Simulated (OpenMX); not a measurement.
## Energy of SrCd along an even scaling of the cell

System: SrCd (2 atoms in the cell).
Method: Kohn-Sham DFT of a periodic cell, PBE, OpenMX 2013 PBE set, no spin polarisation (OpenMX 3.8.5).

The 7 runs differ only in the geometry, by an even scaling of the cell at fixed fractional positions. The structure derives from an entry of the Crystallography Open Database.

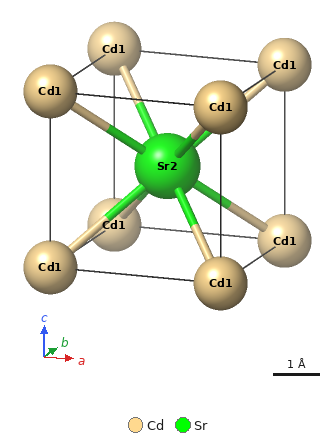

Figure 1. The structure of run 4 (ball-and-stick view of the cell of the calculation, seen slightly off an axis; atoms are numbered from 1 in the order of the input).

**Input of run 4**
```
System.CurrrentDirectory             ./
System.Name                          SrCd
DATA.PATH                            ./DFT_DATA13
level.of.stdout                      1
level.of.fileout                     0
Species.Number                       2
<Definition.of.Atomic.Species
  Cd  Cd7.0-s3p2d2           Cd_PBE13
  Sr  Sr10.0-s3p2d2          Sr_PBE13
Definition.of.Atomic.Species>

Atoms.Number                         2
Atoms.SpeciesAndCoordinates.Unit     FRAC
<Atoms.SpeciesAndCoordinates
    1  Cd    0.0000000000    0.0000000000    0.0000000000   6.000  6.000
    2  Sr    0.5000000000    0.5000000000    0.5000000000   5.000  5.000
Atoms.SpeciesAndCoordinates>

Atoms.UnitVectors.Unit               Ang
<Atoms.UnitVectors
     4.0030000000    0.0000000000    0.0000000000
     0.0000000000    4.0030000000    0.0000000000
     0.0000000000    0.0000000000    4.0030000000
Atoms.UnitVectors>

scf.XcType                           GGA-PBE
scf.SpinPolarization                 off
scf.ElectronicTemperature            580.226
scf.energycutoff                     500.0
scf.maxIter                          100
scf.EigenvalueSolver                 band
scf.Kgrid                            7 7 7
scf.Mixing.Type                      rmm-diisk
scf.Init.Mixing.Weight               0.05
scf.Min.Mixing.Weight                0.001
scf.Max.Mixing.Weight                0.3
scf.Mixing.History                   25
scf.Mixing.StartPulay                8
scf.criterion                        1.0e-8
scf.stress.tensor                    on
MD.Type                              nomd
```

Command:
```bash
openmx SrCd.dat -nt 1 > SrCd.std
```

Run 6 has the same physical settings and fractional positions; its lattice vectors (Å) are:
```
   4.055677    0.000000    0.000000
   0.000000    4.055677    0.000000
   0.000000    0.000000    4.055677
```

**Results, with one run withheld**

| run | volume per atom (Å³) | free energy per atom, from the lowest run given (meV) |
| --- | --- | --- |
| 1 | 30.148 | 36.36 |
| 2 | 30.789 | 23.58 |
| 3 | 31.431 | 13.86 |
| 4 | 32.072 | 6.90 |
| 5 | 32.713 | 2.35 |
| 6 | 33.355 | ? |
| 7 | 33.996 | 0.00 |

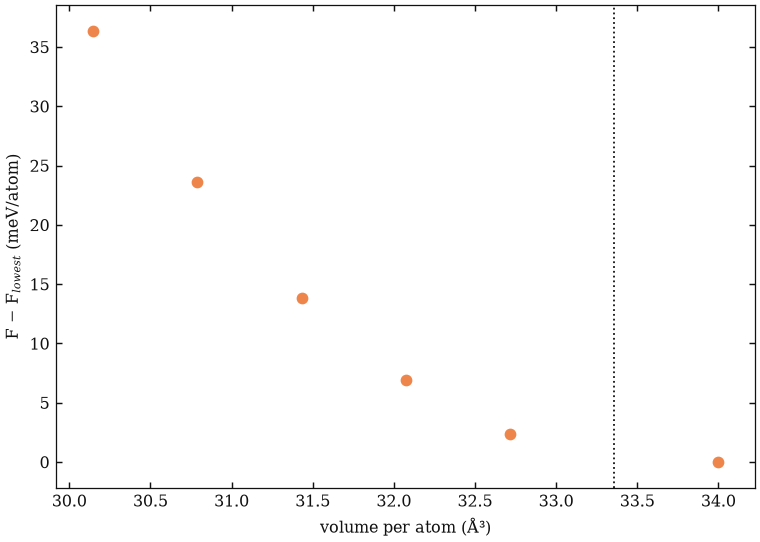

Figure 2. Free energy per atom of the runs given; the dotted line marks run 6.

What should run 6 give?

A cubic polynomial in V^(−2/3) (the Birch–Murnaghan form), fitted to the 6 runs given, misses them by at most 0.03 meV per atom. With x = V^(−2/3) − 0.09959 Å⁻², it reads F = 9.3232 + 5013.2 x + 6.6005e+05 x² − 3.2172e+05 x³ (meV per atom). At run 6 it gives 0.15 meV per atom, and the run itself gives 0.13. The fit has its minimum at 33.723 Å³ per atom, where V d²F/dV² gives 25.7 GPa: the bulk modulus at this level, since symmetry fixes the shape and the positions.

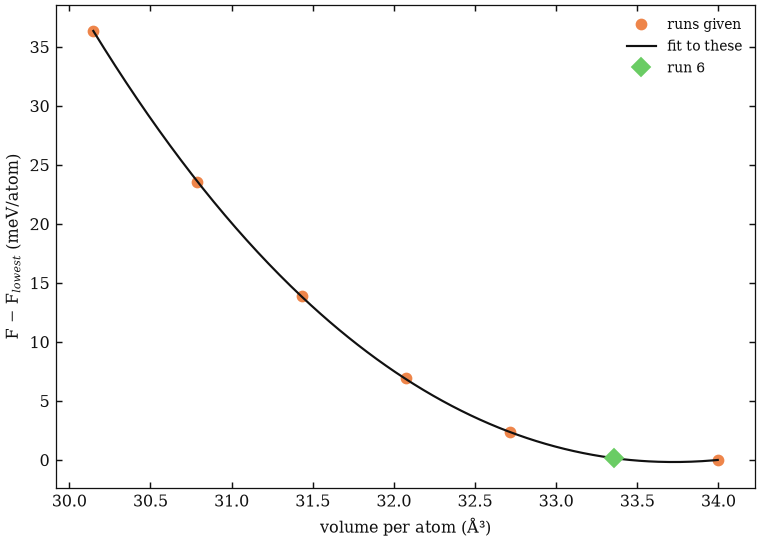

Figure 3. The fit and the withheld run.

**Some lines of the output (run 6)**
```
[...]
  Cell_Volume =    450.180435470156 (Bohr^3)
        Total energy (Hartree) at MD = 1
   kloop=0
   kloop=1
   kloop=171
```

Notes: With a small basis of atomic orbitals these values can differ much from converged plane-wave results.

Time and hardware: 7 timed runs behind this (PBE single point; inputs of 2 atoms) took 4.7 to 5.9 min of wall time each (median 5.4 min), on one thread of Arm Neoverse N1. The hosts were shared with other jobs.
